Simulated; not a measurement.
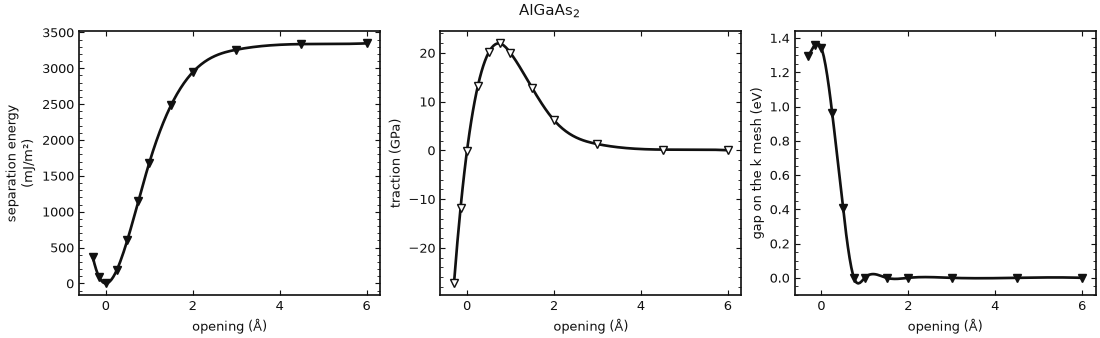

Plotted: separation energy, traction and gap on the k mesh against opening for AlGaAs₂, space group R3m (No. 160).

Starting cell:
```xyz
12
Lattice="2.0057 -3.4739 0.0000 2.0057 -1.1580 -6.5459 10.0283 3.4739 0.0000" Properties=species:S:1:pos:R:3 pbc="T T T"
Al    2.9669   -0.3618   -0.0047
Al    6.9782   -0.3618   -0.0047
Al   10.9895   -0.3618   -0.0047
Ga    2.9669   -2.6777   -3.2704
Ga    4.9725    0.7962   -3.2704
Ga    8.9839    0.7962   -3.2704
As   10.9895    1.9541   -4.0942
As    4.9725   -1.5198   -4.0942
As    8.9839   -1.5198   -4.0942
As    2.9669   -2.6777   -0.8130
As    4.9725    0.7962   -0.8130
As    8.9839    0.7962   -0.8130
```

Method: rigid opening of a crystal across a plane by lengthening cell vector c along the normal, one cut a cell, unrelaxed, by plane-wave density functional theory with PAW datasets, free energies less that of the undisturbed cell; scalar-relativistic. Level: r2SCAN, no spin polarisation.

- wave cutoff: 500 eV
- k mesh: 7×4×3
- occupations: Gaussian
- smearing width: 0.05 eV
- k shift: (0, 0, 0) (mesh steps)
- start: as given
- height of the cut: 0 (fraction of cell vector c)

### What work of separation does the curve reach?

The energy levels off at about 3350 mJ/m², the work of separating the two rigid halves, or 1670 mJ/m² for each new face on average.

### Is the given structure stable along this path?

Yes: the energy rises on both sides of the starting structure, which is therefore a minimum along this path.

Keep in mind: gap closes along the scan on a mesh chosen for the insulator; odd k mesh can miss points on the zone edge; reference crystal is not relaxed.

Cost: 12 of the runs behind this (r2SCAN single point; inputs of 12 atoms) needed 46 s to 2.3 min of wall time each (median 71 s), on 2 threads of Intel Xeon at 2.7 GHz or virtual AMD Turin (Zen 5). Launch command: `dft run input.yaml --threads 2 --pin off --max-ram 5120MiB --backend cpu --events-out ev --progress --plain --runs-dir out`. The hosts were shared with other jobs. The program was a development build.
